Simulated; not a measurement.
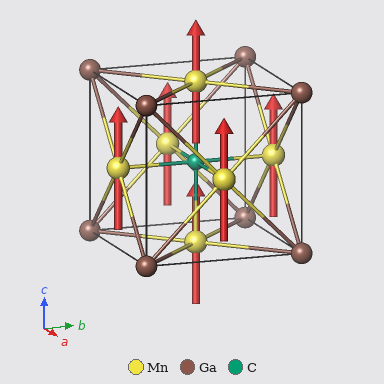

Shown here is a ball-and-stick view of the crystal, taken slightly off an axis. The simulation cell is drawn as a box. Arrows are the site magnetic moments above 0.25 μB (those induced on non-metal atoms are left out); longer means larger, and red and blue are up and down (without spin-orbit coupling the axis itself is arbitrary).

This is the state reached for Mn$_{3}$GaC. The numbers come from DFT PBE, scalar-relativistic, plane waves, PAW, using a 420 eV plane-wave basis, k-point mesh 10×10×10, Gaussian smearing of 0.1 eV, collinear spins.

Question: Which kind of magnetic order is this?

Answer: Ferromagnetic (within this cell). Site moments: 3 Mn +1.7 μB. The net spin moment of the whole cell is 5.6 μB, including what lies between the atoms and on sites without an arrow.

Provenance: a structure as deposited in the Crystallography Open Database. Earlier steps of the study may have refined or changed the cell and positions. It was run through an electronic-structure code as a DFT input.

At this level of theory the cell isn't at rest (stretched, at -8 GPa), so its distances can differ from those at equilibrium, the more so the softer the solid, and its magnetic state may change on relaxation.

Timing: the PBE single point behind this (5 atoms in its input) needed 59 s of wall time on one thread of Arm Neoverse V1, with a peak memory of 0.52 GiB. Launch command: `dft run input.yaml --threads 1 --pin off --max-ram 2560MiB --backend cpu --events-out ev --progress --plain --runs-dir out`. The host was shared, so the time is rough. The program was a development build.
